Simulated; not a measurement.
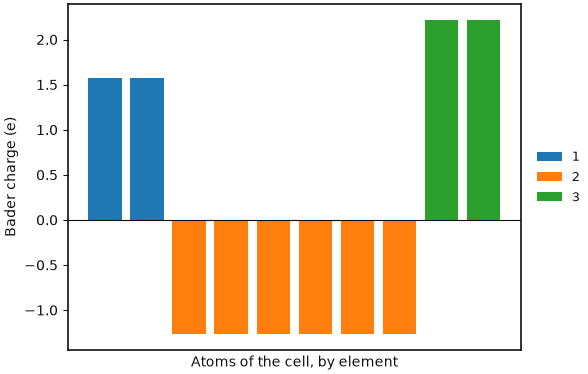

Bader charges of the atoms (positive: electrons lost).

The material is SrTiO₃, space group I4/mcm, 10 atoms in the cell; a = 5.50 Å, b = 5.50 Å, c = 5.50 Å, α = 120.21°, β = 120.21°, γ = 89.64°.

Method: DFT PBEsol, scalar-relativistic, plane waves, PAW, no spin polarisation, 8×8×8 k mesh, 420 eV cutoff.

Question: Which number is which element?

Answer: 1 is Sr; 2 is O; 3 is Ti. The Bader charges are Ti +2.22 e, Sr +1.57 e and O −1.26 e.

The PBEsol single point behind this (10 atoms in its input) took 1.8 min of wall time on 2 threads of Arm Neoverse V1, with a peak memory of 0.92 GiB. The host was shared, and the program was a development build.
